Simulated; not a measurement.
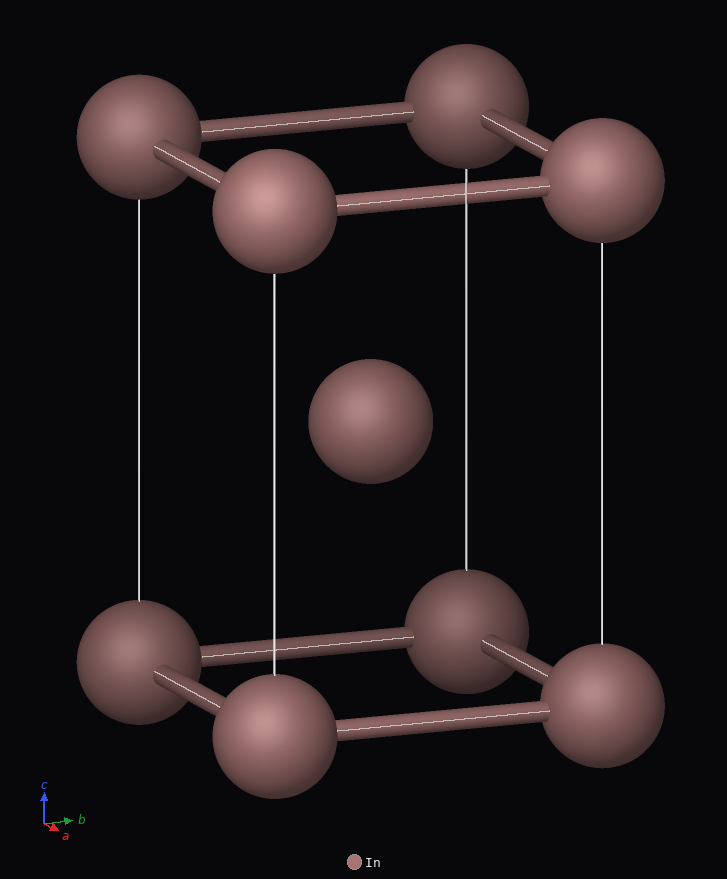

Structure drawing (ball-and-stick), viewed slightly off an axis. Lines trace the edges of the conventional unit cell.

How many atoms are there in one cell?

Answer. 2 (indium), counting shared atoms by their share.

Lattice type?

Answer. Body-centred tetragonal.

What is the Hermann-Mauguin symbol of the space group?

Answer. I4/mmm (No. 139), with In on 2a.

The structure was taken from a structure as deposited in the Crystallography Open Database. The cell was then strained or its atoms displaced on purpose. It was run through an electronic-structure code as a DFT input.

The r2SCAN single point behind this needed 24 s on one thread (processor not recorded). The program was a development build.
